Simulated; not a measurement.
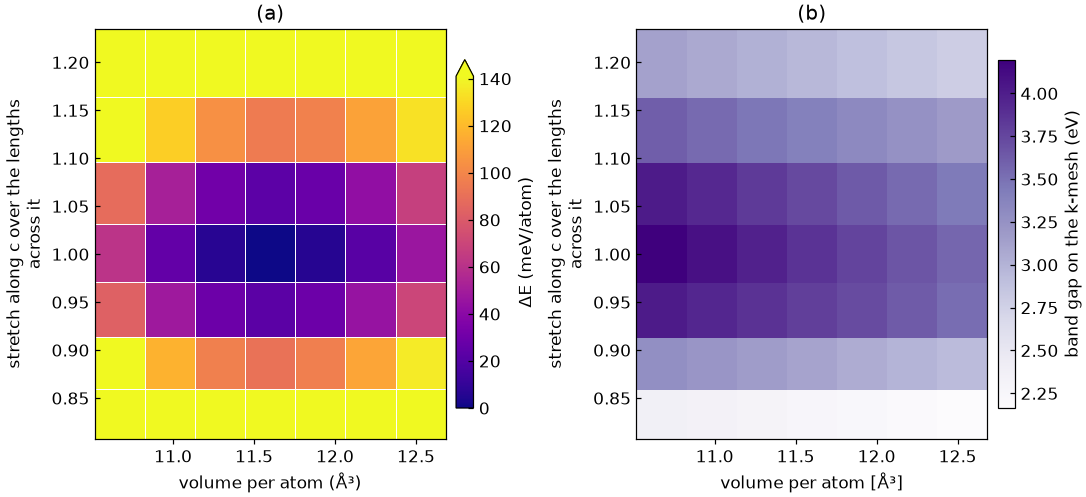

ZrO2 (Pca2_1, No. 29; 12 atoms in the cell). 
- The energy is mapped over volume and the cell's shape.
- The first coordinate is: volume per atom; the second: stretch along c over the lengths across it, relative to the relaxed cell.
- Nothing is relaxed (fractional coordinates fixed).
- The scan uses a 7 × 7 grid.
- Points are written as (first, second).
- All energies are given in meV/atom relative to the lowest grid point.
- Theory: DFT PBE, scalar-relativistic, plane waves, PAW. Settings: cutoff 520 eV, k-mesh 6×6×6, gaussian smearing 0.05 eV, no spin polarisation.

Panel (a) is the energy; panel (b) is the computed band gap on the k-mesh, in eV.

Drawn: one coloured cell a grid point, one colour for all values above the top of the scale.

> How does the band gap on the k-mesh vary over the map, and what is it at the lowest grid point?

It runs from 2.16 eV at (12.53 Å³, 0.834) to 4.20 eV at (10.67 Å³, 1.000). At the lowest grid point, (11.60 Å³, 1.000), it is 3.87 eV.

PAW datasets: the set soft_1.

Cost: the run behind this (12 atoms in its input) took 28 min on 4 threads of Arm Neoverse N1. Command: `dft run input.yaml --threads 4 --pin off --max-ram 8192MiB --backend cpu --events-out ev --progress --plain --runs-dir out`. The host was shared, and the program was a development build.
